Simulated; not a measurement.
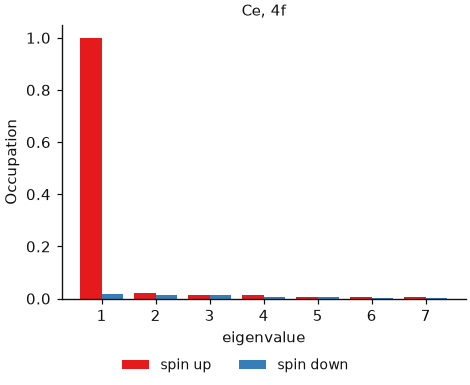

Eigenvalues of the local occupation matrix of the f shell (Löwdin-orthogonalised atomic projectors).

System: NaCeS₂, space group P4/mmm (No. 123), 4 atoms in the cell, NaCeS2 type.

Computed with an electronic-structure code: DFT LDA+U, scalar-relativistic, plane waves, PAW, Ueff = 6 eV on Ce f, spin-polarised, 5×5×4 k mesh, Gaussian smearing of 0.05 eV.

What configuration do these occupations show?

Counting eigenvalues over 0.6 as filled, Ce has 1 filled f state (f¹), 1 up and 0 down; the eigenvalues sum to 1.1.

The run may have settled in a state above the lowest, so this need not be the ground state. Start of the run: from atoms, default search. Such runs often end in metastable states, so this need not be the lowest one.

Cost: the run behind this (4 atoms in its input) took 11 s (wall time) on 4 threads of Arm Neoverse N1, with a peak memory of 0.44 GiB. The host was shared, so the time is rough. The program was a development build.
